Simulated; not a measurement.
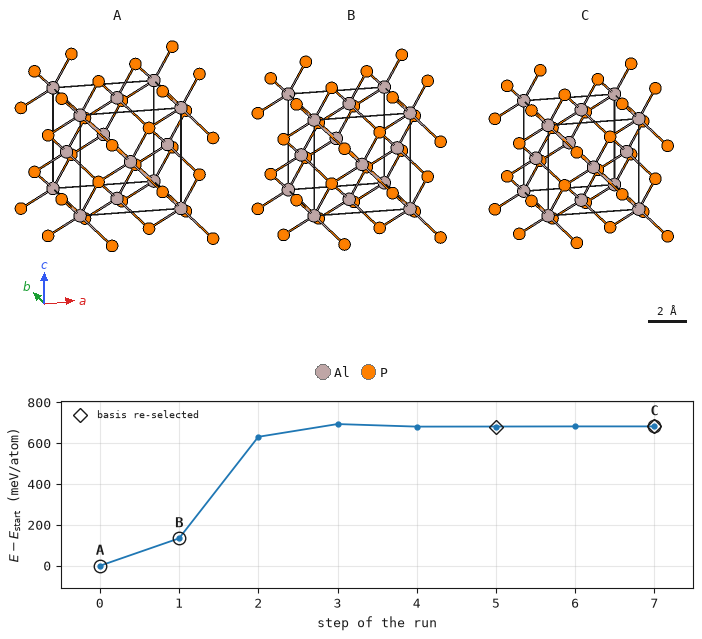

Frames of a relaxation of a crystal of AlP (set up in F-43m), marked on the history of the run. Style: ball-and-stick. Shown: the conventional cell (4 times the calculation's cell), slightly off an axis. Lengths and directions refer to the drawn axes.

Case: relaxed at 50 GPa.

These are results of an electronic-structure code, DFT PBE, scalar-relativistic, plane waves, PAW, not measurements.

The input:
```yaml
crystal:
  lattice:
    - [0.0, 2.7538855109, 2.7538855109]
    - [2.7538855109, 0.0, 2.7538855109]
    - [2.7538855109, 2.7538855109, 0.0]
  atoms:
    - { symbol: Al, position: [0.0, 0.0, 0.0] }
    - { symbol: P, position: [0.75, 0.75, 0.75] }
basis:
  ecutwfc: 420
kpoints:
  mp_grid: { grid: [8, 8, 8] }
hamiltonian:
  xc: pbe
scf:
  occupations: { method: fixed }
output:
  forces: true
  stress: true
  eigenvalues: true
relax:
  adjacent_minimum: "off"
  f_tol: 0.001
  max_steps: 60
  cell: { stress_tol: 0.02, p_target: 50.0 }
```

Command:
```bash
dft run input.yaml --threads 1 --pin off --max-ram 3072MiB --backend cpu --events-out ev --progress --plain --runs-dir out
```

**Describe the path.**

After 5 accepted moves (7 points after the start) the energy has risen by 683 meV per atom. With the target pressure of 50 GPa, the enthalpy E + pV changes by −1096 meV per atom. All forces vanish by symmetry, so only the cell relaxes. Pressure: 0.00 GPa at the start and 50.00 GPa at the end. The SCF was repeated twice at an unchanged geometry on a basis and grid sized afresh for the cell, which shifted the energy by 0.4 meV per atom at most. No atom moves by more than 0.005 Å relative to the cell. The volume changes by −27.3 %, with a = b = c 5.508 → 4.953 Å (−10.1 %). Some distances before and after: Al1–P2 2.385 → 2.145 Å. The space group stays F-43m (No. 216). Energy changes below include the shifts from bases selected anew. From step 0 to 1: volume −13.9 %, energy +135 meV per atom. From step 1 to 7: volume −15.5 %, energy +548 meV per atom.

Timing: the PBE cell relaxation behind this (2 atoms in its input) took 12 s of wall time on one thread of Intel Xeon Platinum 8259CL (Skylake/Cascade Lake), with a peak memory of 0.35 GiB. The host was shared with other jobs. The program was a development build.
